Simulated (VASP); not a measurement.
**SrGaGeH: efg calculation (part 1 of 2)**

The run: efg calculation of SrGaGeH (4 atoms in the cell). Method and program: Kohn-Sham DFT of a periodic cell, PBE, VASP PAW PBE potentials, recommended, no spin polarisation (VASP 6.6.1).

The structure derives from an entry of the Crystallography Open Database. It belongs to a series of runs on one base structure; here: PAW files in place of LAPW.

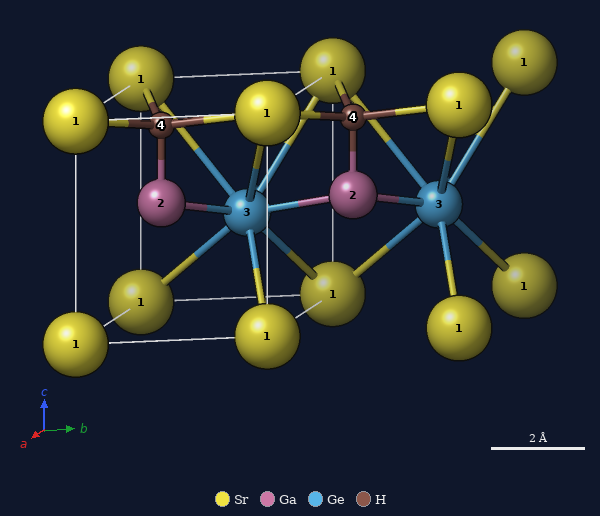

*The structure as given in the input (ball-and-stick view of the cell of the calculation, repeated 1 × 2 × 1, seen slightly off an axis; atoms are numbered from 1 in the order of the input).*

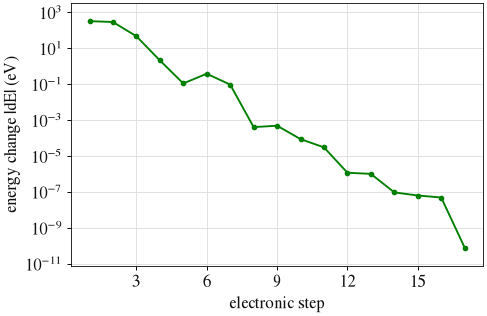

*Convergence of the self-consistent field: energy change |dE| against the electronic step.*

It takes 17 electronic steps. The density is held fixed in the first few steps, and dE rises again when its update begins.

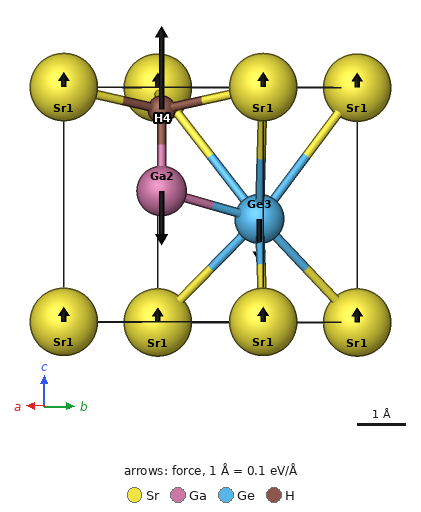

*Forces on the atoms as black arrows (ball-and-stick view of the cell of the calculation, seen at an oblique angle; atoms are numbered from 1 in the order of the input).*

The largest act on H4 (0.18 eV/Å); Ga2 (0.12 eV/Å); Ge3 (0.09 eV/Å). The geometry is not a stationary point of this energy.

The input and output of the run follow.

INCAR:
```
PREC = Accurate
ENCUT = 520
EDIFF = 1E-8
ISMEAR = -1
SIGMA = 0.03
LREAL = F
LASPH = T
NELM = 100
ALGO = Normal
ISIF = 2
LWAVE = F
LCHARG = F
GGA = PE
LEFG = T
NBANDS = 27
```

KPOINTS:
```
Automatic mesh
0
Gamma
  8 8 6
```

POSCAR:
```
SrGaGeH
1.0
    4.2221017938      0.0000000000      0.0000000000
   -2.1110508969      3.6564474108      0.0000000000
    0.0000000000      0.0000000000      4.9691000000
Sr Ga Ge H
1 1 1 1
Direct
    0.0000000000      0.0000000000      0.0000000000
    0.6666666667      0.3333333333      0.5585000000
    0.3333333333      0.6666666667      0.4402000000
    0.6666666667      0.3333333333      0.9056000000
```

Command:
```bash
cat potpaw_PBE.64/Sr_sv/POTCAR potpaw_PBE.64/Ga_d/POTCAR potpaw_PBE.64/Ge_d/POTCAR potpaw_PBE.64/H/POTCAR > POTCAR
mpirun -np 1 vasp_std > vasp.out
```

OSZICAR:
```
N       E                     dE             d eps       ncg     rms          rms(c)
DAV:   1     0.315841967214E+03    0.31584E+03   -0.19055E+04  2995   0.276E+03
DAV:   2     0.327737520815E+02   -0.28307E+03   -0.27239E+03  2756   0.622E+02
DAV:   3    -0.126390922397E+02   -0.45413E+02   -0.45035E+02  3163   0.162E+02
DAV:   4    -0.147067409223E+02   -0.20676E+01   -0.20622E+01  3518   0.352E+01
DAV:   5    -0.148139394430E+02   -0.10720E+00   -0.10710E+00  4376   0.665E+00    0.156E+01
DAV:   6    -0.144414592739E+02    0.37248E+00   -0.43613E-01  4206   0.628E+00    0.928E+00
DAV:   7    -0.143490121389E+02    0.92447E-01   -0.59941E-01  3387   0.442E+00    0.110E+00
DAV:   8    -0.143494094796E+02   -0.39734E-03   -0.95188E-02  3686   0.189E+00    0.535E-01
DAV:   9    -0.143489342704E+02    0.47521E-03   -0.11502E-02  3407   0.547E-01    0.144E-01
DAV:  10    -0.143490195618E+02   -0.85291E-04   -0.10493E-03  3562   0.167E-01    0.740E-02
DAV:  11    -0.143490491006E+02   -0.29539E-04   -0.80387E-05  4351   0.433E-02    0.950E-03
DAV:  12    -0.143490502439E+02   -0.11434E-05   -0.75789E-06  3831   0.167E-02    0.535E-03
DAV:  13    -0.143490512306E+02   -0.98663E-06   -0.22996E-06  3820   0.793E-03    0.352E-03
DAV:  14    -0.143490511386E+02    0.92017E-07   -0.20555E-07  3400   0.346E-03    0.952E-04
DAV:  15    -0.143490510769E+02    0.61701E-07   -0.24869E-08  2950   0.105E-03    0.505E-04
DAV:  16    -0.143490510291E+02    0.47749E-07   -0.66013E-09  2130   0.533E-04    0.741E-05
DAV:  17    -0.143490510290E+02    0.77307E-10   -0.12945E-09  1788   0.214E-04
   1 F= -.14349051E+02 E0= -.14349051E+02  d E =-.103541E-05
```

Parts of OUTCAR:
```
PREC = Accurate
   ENCUT = 520
   EDIFF = 1E-8
   ISMEAR = -1
   LREAL = F
   LASPH = T
   NELM = 100
   ISIF = 2
   GGA = PE

 ion  position               nearest neighbor table
   1  0.000  0.000  0.000-   4 2.48   4 2.48   4 2.48   3 3.28   3 3.28   3 3.28   2 3.28   2 3.28
                             2 3.28   2 3.69   2 3.69   2 3.69   3 3.70   3 3.70   3 3.70
   2  0.667  0.333  0.559-   4 1.72   3 2.51   3 2.51   3 2.51   1 3.28   1 3.28   1 3.28   1 3.69
                             1 3.69   1 3.69
   3  0.333  0.667  0.440-   2 2.51   2 2.51   2 2.51   1 3.28   1 3.28   1 3.28   1 3.70   1 3.70
                             1 3.70
   4  0.667  0.333  0.906-   2 1.72   1 2.48   1 2.48   1 2.48

  LATTYP: Found a hexagonal cell.
 ALAT       =     4.2221017938
 C/A-ratio  =     1.1769256742

  Lattice vectors:

 A1 = (   4.2221017938,   0.0000000000,   0.0000000000)
 A2 = (  -2.1110508969,   3.6564474108,   0.0000000000)
 A3 = (   0.0000000000,   0.0000000000,   4.9691000000)

Analysis of symmetry for initial positions (statically):
=====================================================================
 Subroutine PRICEL returns:
 Original cell was already a primitive cell.

 Routine SETGRP: Setting up the symmetry group for a
 hexagonal supercell.

 Subroutine GETGRP returns: Found  6 space group operations
 (whereof  6 operations were pure point group operations)
 out of a pool of 24 trial point group operations.

The static configuration has the point symmetry C_3v.

Analysis of symmetry for dynamics (positions and initial velocities):
=====================================================================
 Subroutine PRICEL returns:
 Original cell was already a primitive cell.

 Routine SETGRP: Setting up the symmetry group for a
 hexagonal supercell.

 Subroutine GETGRP returns: Found  6 space group operations
 (whereof  6 operations were pure point group operations)
 out of a pool of 24 trial point group operations.

The dynamic configuration has the point symmetry C_3v.

 Subroutine INISYM returns: Found  6 space group operations
 (whereof  6 operations are pure point group operations),
 and found     1 'primitive' translations

----------------------------------------------------------------------------------------

                                     Primitive cell

  volume of cell :      76.7124

  direct lattice vectors                    reciprocal lattice vectors
     4.222101794  0.000000000  0.000000000     0.236848861  0.136744754  0.000000000
    -2.111050897  3.656447411  0.000000000     0.000000000  0.273489507  0.000000000
     0.000000000  0.000000000  4.969100000     0.000000000  0.000000000  0.201243686

  length of vectors
     4.222101794  4.222101794  4.969100000     0.273489507  0.273489507  0.201243686

  position of ions in fractional coordinates (direct lattice)
     0.000000000  0.000000000  0.000000000
     0.666666667  0.333333333  0.558500000
     0.333333333  0.666666667  0.440200000
     0.666666667  0.333333333  0.905600000

  ion indices of the primitive-cell ions
   primitive index   ion index
                 1           1
                 2           2
                 3           3
                 4           4

----------------------------------------------------------------------------------------

 KPOINTS: Automatic mesh

Automatic generation of k-mesh.
 Grid dimensions read from file:
 generate k-points for:    8    8    6

 Generating k-lattice:

  Cartesian coordinates                     Fractional coordinates (reciprocal lattice)
     0.029606108  0.017093094  0.000000000     0.125000000  0.000000000  0.000000000
     0.000000000  0.034186188  0.000000000     0.000000000  0.125000000  0.000000000
     0.000000000  0.000000000  0.033540614     0.000000000  0.000000000  0.166666667

  Length of vectors
     0.034186188  0.034186188  0.033540614

  Shift w.r.t. Gamma in fractional coordinates (k-lattice)
     0.000000000  0.000000000  0.000000000

 Subroutine IBZKPT returns following result:
 ===========================================

 Found     50 irreducible k-points:

 Following reciprocal coordinates:
            Coordinates               Weight
  0.000000  0.000000  0.000000      1.000000
  0.125000  0.000000  0.000000      6.000000
  0.250000  0.000000  0.000000      6.000000
  0.375000  0.000000  0.000000      6.000000
  0.500000  0.000000  0.000000      3.000000
  0.125000  0.125000  0.000000      6.000000
  0.250000  0.125000  0.000000     12.000000
  0.375000  0.125000  0.000000     12.000000
  0.250000  0.250000  0.000000      6.000000
  0.375000  0.250000  0.000000      6.000000
  0.000000  0.000000  0.166667      2.000000
  0.125000  0.000000  0.166667      6.000000
  0.000000  0.125000  0.166667      6.000000
  0.250000  0.000000  0.166667      6.000000
  0.000000  0.250000  0.166667      6.000000
  0.375000  0.000000  0.166667      6.000000
  0.000000  0.375000  0.166667      6.000000
  0.500000  0.000000  0.166667      6.000000
  0.125000  0.125000  0.166667     12.000000
  0.250000  0.125000  0.166667     12.000000
 -0.125000  0.375000  0.166667     12.000000
  0.375000  0.125000  0.166667     12.000000
 -0.125000  0.500000  0.166667     12.000000
  0.250000  0.250000  0.166667     12.000000
 [... further k-points ...]
   k-points           NKPTS =     50   k-points in BZ     NKDIM =     50   number of bands    NBANDS=     27
   number of dos      NEDOS =    301   number of ions     NIONS =      4
   total plane-waves  NPLWV =  40960
   dimension x,y,z NGX =    32 NGY =   32 NGZ =   40
   dimension x,y,z NGXF=    64 NGYF=   64 NGZF=   80
   ions per type =               1   1   1   1
   NGX,Y,Z   is equivalent  to a cutoff of  12.60, 12.60, 13.38 a.u.
   NGXF,Y,Z  is equivalent  to a cutoff of  25.20, 25.20, 26.76 a.u.
 SYSTEM =  unknown system
   PREC   = accura    normal or accurate (medium, high low for compatibility)
   ISTART =      0    job   : 0-new  1-cont  2-samecut
   ICHARG =      2    charge: 1-file 2-atom 10-const
   ISPIN  =      1    spin polarized calculation?
   LNONCOLLINEAR =      F non collinear calculations
   LSORBIT =      F    spin-orbit coupling
   LASPH  =      T    aspherical Exc in radial PAW
   ENCUT  =  520.0 eV  38.22 Ry    6.18 a.u.   7.85  7.85  9.24*2*pi/ulx,y,z
   NELM   =    100;   NELMIN=  2; NELMDL= -5     # of ELM steps
   EDIFF  = 0.1E-07   stopping-criterion for ELM
   LREAL  =      F    real-space projection
   EDIFFG = 0.1E-06   stopping-criterion for IOM
   NSW    =      0    number of steps for IOM
   IBRION =     -1    ionic relax: 0-MD 1-quasi-New 2-CG
   NFREE  =      0    steps in history (QN), initial steepest desc. (CG)
   ISIF   =      2    stress and relaxation
   ISYM   =      2    0-nonsym 1-usesym 2-fastsym
   POTIM  = 0.5000    time-step for ionic-motion
   TEBEG  =    0.0;   TEEND  =   0.0 temperature during run
   PSTRESS=    0.0 pullay stress
   NELECT =      38.0000    total number of electrons
   NUPDOWN=      -1.0000    fix difference up-down
   EMIN   =  10.00;   EMAX   =-10.00  energy-range for DOS
   EFERMI =   0.00;   METHOD = LEGACY
   ISMEAR =    -1;   SIGMA  =   0.03  broadening in eV -4-tet -1-fermi 0-gaus
   EFERMI_NEDOS =   21; number of points for ismear=-14 and -15
   IALGO  =     38    algorithm
   IMIX   =      4    mixing-type and parameters
     AMIX     =   0.40;   BMIX     =  1.00
     AMIX_MAG =   1.60;   BMIX_MAG =  1.00
  volume/ion in A,a.u.               =      19.18       129.42
  Fermi-wavevector in a.u.,A,eV,Ry     =   1.295331  2.447821 22.828978  1.677883
  Thomas-Fermi vector in A             =   2.426858
   LORBIT       =      0    0 simple, 1 ext, 2 COOP (PROOUT), +10 PAW based schemes
   GGA     = PE    functional components
   LHFCALC =     F    Hartree Fock is set to
   AEXX    =    0.0000 exact exchange contribution
   IVDW    =     0    specifies the selected vdW correction
   LEPSILON=     F    determine dielectric tensor
   LRPA    =     F    only Hartree local field effects (RPA)
 non-spin polarized calculation
  energy-cutoff  :      520.00
  volume of cell :       76.71
 maximum number of plane-waves:      2092
 NGX is ok and might be reduce to    32
   NGX = 15   NGY = 15   NGZ = 19

 number of electron      37.9999996 magnetization
```

The VASP run behind this (4 atoms in its input) took 44 s of wall time on one MPI rank of Intel Xeon 6975P-C (Granite Rapids). The host was shared with other jobs, which can slow a run.
